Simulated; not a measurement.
**AlN: geometry relaxation (part 3 of 3)**

AlN (slab, 32 atoms in the cell); DFT PBE, scalar-relativistic, plane waves, PAW, no spin polarisation; cutoff 420 eV, 6×6×1 k-mesh, Gaussian smearing of 0.05 eV. The structure derives from an entry of the Crystallography Open Database. The input holds or restrains some coordinates. It belongs to a series of runs on one base structure; here: clean slab, lower half held.

### Output, continued
```
  k-point 1: bands = ["-17.6079", "-16.5713", "-16.2232", "-16.0760", "-16.0760", "-15.5235", "-15.4392", "-15.4392", "-15.3236", "-14.2415", "-14.1405", "-14.1405", "-12.9731", "-11.9678", "-11.8777", "-11.8777", "-8.3813", "-8.3813", "-8.2744", "-7.8304", "-7.7206", "-7.7206", "-7.6259", "-6.3906", "-6.3906", "-6.3437", "-5.9486", "-5.5702", "-5.4235", "-5.4235", "-5.2181", "-5.2181", "-4.8697", "-4.4912", "-4.4912", "-4.4102", "-4.3927", "-4.2255", "-4.2255", "-4.0899", "-4.0899", "-4.0313", "-4.0262", "-4.0239", "-3.8627", "-3.5023", "-3.3591", "-3.0080", "-3.0080", "-2.6848", "-2.6428", "-2.6298", "-2.6298", "-2.2878", "-1.9459", "-0.8743", "-0.8003", "-0.8003", "-0.5206", "-0.4508", "-0.1301", "-0.0794", "-0.0166", "-0.0166", "0.1406", "0.5851", "0.7851", "0.7851", "2.4883", "2.5447", "2.5447", "2.7925", "3.4511", "3.5250", "3.5250", "3.6212", "3.9503", "4.0001", "4.0001", "4.3444", "4.9315", "5.4292", "5.4292", "5.4370", "5.6285", "5.8297", "5.9383", "5.9383", "6.6651", "6.7377", "6.7959", "6.7959", "7.1681", "7.2272", "7.3197", "7.3197"]
  k-point 2: bands = ["-17.3734", "-16.5954", "-16.3716", "-16.0989", "-16.0989", "-15.7631", "-15.4402", "-15.4402", "-15.1259", "-14.5072", "-14.1471", "-14.1471", "-12.7849", "-12.2074", "-11.8813", "-11.8813", "-8.0295", "-8.0295", "-7.6204", "-7.5715", "-7.4458", "-7.4458", "-7.1567", "-6.3125", "-6.2616", "-6.2616", "-6.0637", "-5.7414", "-5.7414", "-5.4260", "-5.4260", "-5.4109", "-5.1921", "-4.9354", "-4.9354", "-4.7123", "-4.4522", "-4.4260", "-4.2279", "-4.1793", "-4.1793", "-3.9673", "-3.9673", "-3.8986", "-3.6848", "-3.6238", "-3.5103", "-3.4936", "-3.4936", "-2.9918", "-2.5432", "-2.5073", "-2.5073", "-2.4054", "-2.1183", "-1.2987", "-1.2987", "-0.9974", "-0.5058", "-0.3919", "-0.2873", "-0.1238", "-0.0110", "0.0680", "0.0680", "0.2587", "0.8839", "0.8839", "3.0613", "3.2370", "3.2370", "3.3278", "3.8295", "3.8295", "3.8495", "4.0441", "4.4153", "4.5111", "4.5111", "4.7540", "5.4390", "5.4526", "5.6960", "5.6960", "5.8610", "6.0792", "6.1737", "6.1737", "6.4944", "6.5016", "6.6382", "6.6382", "6.7454", "6.8877", "7.0041", "7.0041"]
  k-point 6: bands = ["-16.8197", "-16.8197", "-16.8197", "-15.9257", "-15.9257", "-15.9257", "-15.8196", "-15.2865", "-14.6768", "-14.6768", "-14.6768", "-13.9543", "-12.3632", "-12.3632", "-12.3632", "-11.7089", "-7.4935", "-7.3841", "-7.0691", "-7.0691", "-7.0691", "-7.0426", "-6.8944", "-6.8944", "-6.8944", "-6.2823", "-6.2040", "-6.2040", "-6.2040", "-5.6692", "-4.9592", "-4.9237", "-4.9237", "-4.9237", "-4.9033", "-4.9033", "-4.9033", "-4.8253", "-4.5102", "-4.5102", "-4.5102", "-4.0131", "-4.0131", "-4.0131", "-3.8700", "-3.8614", "-3.3048", "-3.3048", "-3.3048", "-2.9125", "-2.9125", "-2.9125", "-2.6429", "-2.0714", "-1.9178", "-1.9178", "-1.9178", "-0.6592", "-0.6592", "-0.6592", "-0.0995", "-0.0995", "-0.0995", "0.1105", "0.1105", "0.1105", "0.1945", "1.6665", "2.6159", "3.9763", "3.9763", "3.9763", "4.1346", "4.6201", "4.6201", "4.6201", "5.0246", "5.0246", "5.0246", "5.2843", "5.3232", "5.3232", "5.3232", "5.3314", "5.9845", "6.1727", "6.1727", "6.1727", "6.3838", "6.4195", "6.4195", "6.4195", "6.6815", "6.6815", "6.6815", "6.8318"]
--- Relaxed structure (4 steps of the walk, 4 accepted, 0 SCFs on fresh bases) ---
  F+E_penalty+E_count = -14772.67515348 eV   max|allowed force component| = 2.890e-2 eV/Å
  atoms:
    - { symbol: N, position: [0.16666666666666666, 0.33333333333333337, 0.3383571208] }
    - { symbol: N, position: [0.16666666666666657, 0.8333333333333334, 0.3383571208] }
    - { symbol: N, position: [0.6666666666666667, 0.33333333333333337, 0.3383571208] }
    - { symbol: N, position: [0.6666666666666665, 0.8333333333333333, 0.3383571208] }
    - { symbol: Al, position: [0.33333333333333337, 0.16666666666666663, 0.36201891189999996] }
    - { symbol: Al, position: [0.3333333333333333, 0.6666666666666665, 0.36201891189999996] }
    - { symbol: Al, position: [0.8333333333333333, 0.1666666666666666, 0.36201891189999996] }
    - { symbol: Al, position: [0.8333333333333333, 0.6666666666666665, 0.36201891189999996] }
    - { symbol: N, position: [0.33333333333333337, 0.16666666666666663, 0.4382317766] }
    - { symbol: N, position: [0.3333333333333333, 0.6666666666666665, 0.4382317766] }
    - { symbol: N, position: [0.8333333333333333, 0.1666666666666666, 0.4382317766] }
    - { symbol: N, position: [0.8333333333333333, 0.6666666666666665, 0.4382317766] }
    - { symbol: Al, position: [0.16666666666666666, 0.33333333333333337, 0.4618935677] }
    - { symbol: Al, position: [0.16666666666666657, 0.8333333333333334, 0.4618935677] }
    - { symbol: Al, position: [0.6666666666666667, 0.33333333333333337, 0.4618935677] }
    - { symbol: Al, position: [0.6666666666666665, 0.8333333333333333, 0.4618935677] }
    - { symbol: N, position: [0.16666666666666666, 0.33333333333333337, 0.5403091968319629] }
    - { symbol: N, position: [0.16666666666666657, 0.8333333333333334, 0.5403091968319629] }
    - { symbol: N, position: [0.6666666666666667, 0.33333333333333337, 0.5403091968319629] }
    - { symbol: N, position: [0.6666666666666665, 0.8333333333333333, 0.5403091968319629] }
    - { symbol: Al, position: [0.33333333333333337, 0.16666666666666663, 0.5597172906705666] }
    - { symbol: Al, position: [0.3333333333333333, 0.6666666666666665, 0.5597172906705666] }
    - { symbol: Al, position: [0.8333333333333333, 0.1666666666666666, 0.5597172906705666] }
    - { symbol: Al, position: [0.8333333333333333, 0.6666666666666665, 0.5597172906705666] }
    - { symbol: N, position: [0.33333333333333337, 0.16666666666666663, 0.6391514085426957] }
    - { symbol: N, position: [0.3333333333333333, 0.6666666666666665, 0.6391514085426957] }
    - { symbol: N, position: [0.8333333333333333, 0.1666666666666666, 0.6391514085426957] }
    - { symbol: N, position: [0.8333333333333333, 0.6666666666666665, 0.6391514085426957] }
    - { symbol: Al, position: [0.16666666666666666, 0.33333333333333337, 0.6594370532296517] }
    - { symbol: Al, position: [0.16666666666666657, 0.8333333333333334, 0.6594370532296517] }
    - { symbol: Al, position: [0.6666666666666667, 0.33333333333333337, 0.6594370532296517] }
    - { symbol: Al, position: [0.6666666666666665, 0.8333333333333333, 0.6594370532296517] }
```

### Trajectory as extended XYZ (Å, eV, eV/Å), 3 of the 4 frames kept, from step=1 to step=4
```
32
Lattice="6.2605 0.0000 0.0000 -3.1302 5.4217 0.0000 0.0000 0.0000 25.1214" Properties=species:S:1:pos:R:3:forces:R:3 step=1 energy=-14772.36466
N     0.0000    1.8072    8.5000    0.0000   0.0000   1.9279
N    -1.5651    4.5181    8.5000    0.0000   0.0000   1.9279
N     3.1302    1.8072    8.5000    0.0000   0.0000   1.9279
N     1.5651    4.5181    8.5000    0.0000   0.0000   1.9279
Al    1.5651    0.9036    9.0944    0.0000   0.0000  -2.3383
Al    0.0000    3.6145    9.0944    0.0000   0.0000  -2.3383
Al    4.6954    0.9036    9.0944    0.0000   0.0000  -2.3383
Al    3.1302    3.6145    9.0944    0.0000   0.0000  -2.3383
N     1.5651    0.9036   11.0090    0.0000   0.0000   1.2565
N     0.0000    3.6145   11.0090    0.0000   0.0000   1.2565
N     4.6954    0.9036   11.0090    0.0000   0.0000   1.2565
N     3.1302    3.6145   11.0090    0.0000   0.0000   1.2565
Al    0.0000    1.8072   11.6034    0.0000   0.0000  -1.1985
Al   -1.5651    4.5181   11.6034    0.0000   0.0000  -1.1985
Al    3.1302    1.8072   11.6034    0.0000   0.0000  -1.1985
Al    1.5651    4.5181   11.6034    0.0000   0.0000  -1.1985
N     0.0000    1.8072   13.5180    0.0000   0.0000   1.0978
N    -1.5651    4.5181   13.5180    0.0000   0.0000   1.0978
N     3.1302    1.8072   13.5180    0.0000   0.0000   1.0978
N     1.5651    4.5181   13.5180    0.0000   0.0000   1.0978
Al    1.5651    0.9036   14.1124    0.0000   0.0000  -1.2746
Al    0.0000    3.6145   14.1124    0.0000   0.0000  -1.2746
Al    4.6954    0.9036   14.1124    0.0000   0.0000  -1.2746
Al    3.1302    3.6145   14.1124    0.0000   0.0000  -1.2746
N     1.5651    0.9036   16.0270    0.0000   0.0000   0.8257
N     0.0000    3.6145   16.0270    0.0000   0.0000   0.8257
N     4.6954    0.9036   16.0270    0.0000   0.0000   0.8257
N     3.1302    3.6145   16.0270    0.0000   0.0000   0.8257
Al    0.0000    1.8072   16.6214    0.0000   0.0000  -0.2974
Al   -1.5651    4.5181   16.6214    0.0000   0.0000  -0.2974
Al    3.1302    1.8072   16.6214    0.0000   0.0000  -0.2974
Al    1.5651    4.5181   16.6214    0.0000   0.0000  -0.2974
32
Lattice="6.2605 0.0000 0.0000 -3.1302 5.4217 0.0000 0.0000 0.0000 25.1214" Properties=species:S:1:pos:R:3:forces:R:3 step=3 energy=-14772.67063
N     0.0000    1.8072    8.5000    0.0000   0.0000   2.0711
N    -1.5651    4.5181    8.5000    0.0000   0.0000   2.0711
N     3.1302    1.8072    8.5000    0.0000   0.0000   2.0711
N     1.5651    4.5181    8.5000    0.0000   0.0000   2.0711
Al    1.5651    0.9036    9.0944    0.0000   0.0000  -2.6771
Al    0.0000    3.6145    9.0944    0.0000   0.0000  -2.6771
Al    4.6954    0.9036    9.0944    0.0000   0.0000  -2.6771
Al    3.1302    3.6145    9.0944    0.0000   0.0000  -2.6771
N     1.5651    0.9036   11.0090    0.0000   0.0000   1.8853
N     0.0000    3.6145   11.0090    0.0000   0.0000   1.8853
N     4.6954    0.9036   11.0090    0.0000   0.0000   1.8853
N     3.1302    3.6145   11.0090    0.0000   0.0000   1.8853
Al    0.0000    1.8072   11.6034    0.0000   0.0000  -1.2046
Al   -1.5651    4.5181   11.6034    0.0000   0.0000  -1.2046
Al    3.1302    1.8072   11.6034    0.0000   0.0000  -1.2046
Al    1.5651    4.5181   11.6034    0.0000   0.0000  -1.2046
N     0.0000    1.8072   13.5812    0.0000   0.0000   0.0707
N    -1.5651    4.5181   13.5812    0.0000   0.0000   0.0707
N     3.1302    1.8072   13.5812    0.0000   0.0000   0.0707
N     1.5651    4.5181   13.5812    0.0000   0.0000   0.0707
Al    1.5651    0.9036   14.0872    0.0000   0.0000  -0.0994
Al    0.0000    3.6145   14.0872    0.0000   0.0000  -0.0994
Al    4.6954    0.9036   14.0872    0.0000   0.0000  -0.0994
Al    3.1302    3.6145   14.0872    0.0000   0.0000  -0.0994
N     1.5651    0.9036   16.0873    0.0000   0.0000  -0.0244
N     0.0000    3.6145   16.0873    0.0000   0.0000  -0.0244
N     4.6954    0.9036   16.0873    0.0000   0.0000  -0.0244
N     3.1302    3.6145   16.0873    0.0000   0.0000  -0.0244
Al    0.0000    1.8072   16.6056    0.0000   0.0000  -0.0218
Al   -1.5651    4.5181   16.6056    0.0000   0.0000  -0.0218
Al    3.1302    1.8072   16.6056    0.0000   0.0000  -0.0218
Al    1.5651    4.5181   16.6056    0.0000   0.0000  -0.0218
32
Lattice="6.2605 0.0000 0.0000 -3.1302 5.4217 0.0000 0.0000 0.0000 25.1214" Properties=species:S:1:pos:R:3:forces:R:3 step=4 energy=-14772.67515
N     0.0000    1.8072    8.5000    0.0000   0.0000   2.0880
N    -1.5651    4.5181    8.5000    0.0000   0.0000   2.0880
N     3.1302    1.8072    8.5000    0.0000   0.0000   2.0880
N     1.5651    4.5181    8.5000    0.0000   0.0000   2.0880
Al    1.5651    0.9036    9.0944    0.0000   0.0000  -2.7152
Al    0.0000    3.6145    9.0944    0.0000   0.0000  -2.7152
Al    4.6954    0.9036    9.0944    0.0000   0.0000  -2.7152
Al    3.1302    3.6145    9.0944    0.0000   0.0000  -2.7152
N     1.5651    0.9036   11.0090    0.0000   0.0000   1.9450
N     0.0000    3.6145   11.0090    0.0000   0.0000   1.9450
N     4.6954    0.9036   11.0090    0.0000   0.0000   1.9450
N     3.1302    3.6145   11.0090    0.0000   0.0000   1.9450
Al    0.0000    1.8072   11.6034    0.0000   0.0000  -1.3501
Al   -1.5651    4.5181   11.6034    0.0000   0.0000  -1.3501
Al    3.1302    1.8072   11.6034    0.0000   0.0000  -1.3501
Al    1.5651    4.5181   11.6034    0.0000   0.0000  -1.3501
N     0.0000    1.8072   13.5733    0.0000   0.0000  -0.0090
N    -1.5651    4.5181   13.5733    0.0000   0.0000  -0.0090
N     3.1302    1.8072   13.5733    0.0000   0.0000  -0.0090
N     1.5651    4.5181   13.5733    0.0000   0.0000  -0.0090
Al    1.5651    0.9036   14.0609    0.0000   0.0000   0.0141
Al    0.0000    3.6145   14.0609    0.0000   0.0000   0.0141
Al    4.6954    0.9036   14.0609    0.0000   0.0000   0.0141
Al    3.1302    3.6145   14.0609    0.0000   0.0000   0.0141
N     1.5651    0.9036   16.0564    0.0000   0.0000  -0.0016
N     0.0000    3.6145   16.0564    0.0000   0.0000  -0.0016
N     4.6954    0.9036   16.0564    0.0000   0.0000  -0.0016
N     3.1302    3.6145   16.0564    0.0000   0.0000  -0.0016
Al    0.0000    1.8072   16.5660    0.0000   0.0000   0.0289
Al   -1.5651    4.5181   16.5660    0.0000   0.0000   0.0289
Al    3.1302    1.8072   16.5660    0.0000   0.0000   0.0289
Al    1.5651    4.5181   16.5660    0.0000   0.0000   0.0289
```

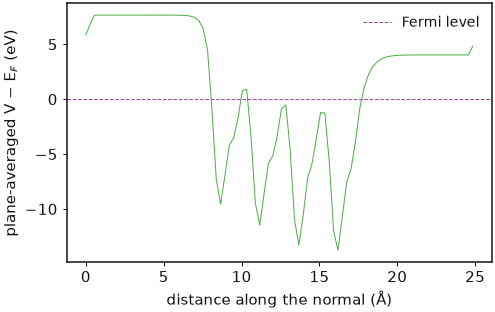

**Figure 1.** Plane average of the electrostatic potential energy of an electron across the cell, from the Fermi level. The vacuum level lies 4.04 eV above the Fermi level on the upper side and 7.67 eV on the lower.

A run of the PBE relaxation behind this (32 atoms in its input) needed 88 s of wall time on 4 threads of Arm Neoverse V1, with a peak memory of 2 GiB. Command: `dft run input.yaml --threads 4 --pin off --max-ram 10240MiB --backend cpu --events-out ev --progress --plain --runs-dir out`. The host was shared with other jobs. The program was a development build.
